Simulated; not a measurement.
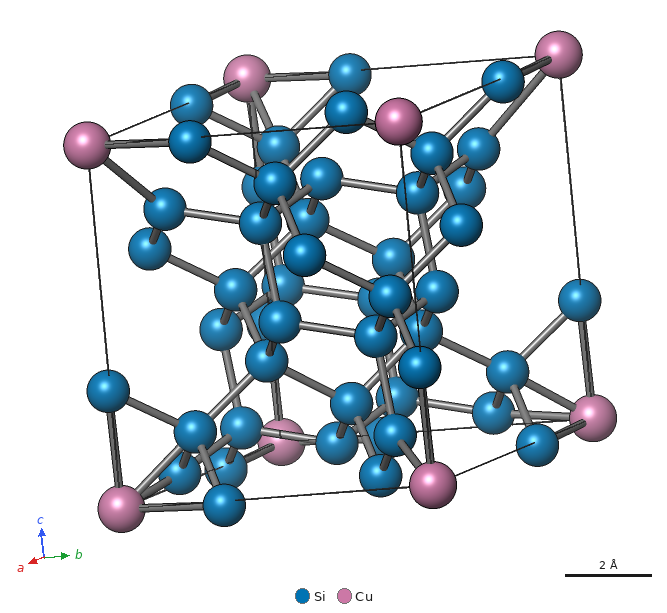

Ball-and-stick representation of a periodic structure, projected slightly off an axis. Atoms at the boundary of the simulation cell (the box) are drawn once for each face, edge or corner they touch.

Notes on the structure:

It has the composition CuSi$_{36}$. With Z = 1, the cell contains 1 Cu, 36 Si.

The structure was taken from a structure listed in the Materials Project, repeated into a supercell with a point defect put in. The atoms were relaxed in a fixed cell with the program, DFT PBE, scalar-relativistic, plane waves, PAW.

The PBE relaxation behind this (37 atoms in its input) took 3.2 min of wall time on 4 threads of Arm Neoverse V1, with a peak memory of 2.1 GiB. The host was shared, and the program was a development build.
